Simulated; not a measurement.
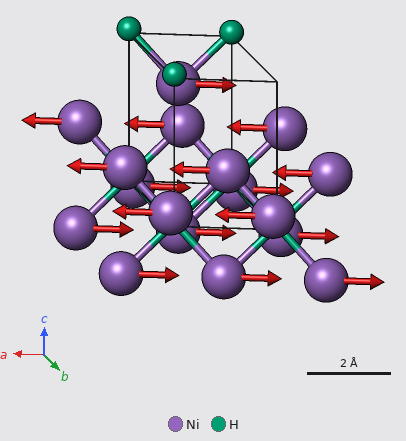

One vibrational mode of solid Ni2H at the zone centre. Displacements are drawn as red arrows; their common scale and sign are arbitrary. A ball-and-stick model of the cell of the calculation, seen from a free direction.

Theory: DFT LDA, scalar-relativistic, plane waves, PAW. Settings: plane-wave cutoff 420 eV; k-point mesh 18 × 18 × 10; occupations fermi dirac; smearing width 0.15 eV; no spin polarisation.

The frequencies depend somewhat on the k-mesh and the smearing.

Q: What mode is this, and where does it lie in the spectrum?

A: This is the E_g mode (doubly degenerate; one member of the set is drawn) at 4.25 THz, the lowest optical level, Raman-active by symmetry. The H atoms stay at rest; atoms of one kind move against one another, with no net shift of their sublattice.

Limits of the set-up: an element that often carries a moment was run without spin polarisation.

A run of the LDA phonon calculation behind this took 3.2 min (wall time) on one thread of Intel Xeon 6975P-C (Granite Rapids), with a peak memory of 1.7 GiB. The host was shared, and the program was a development build.
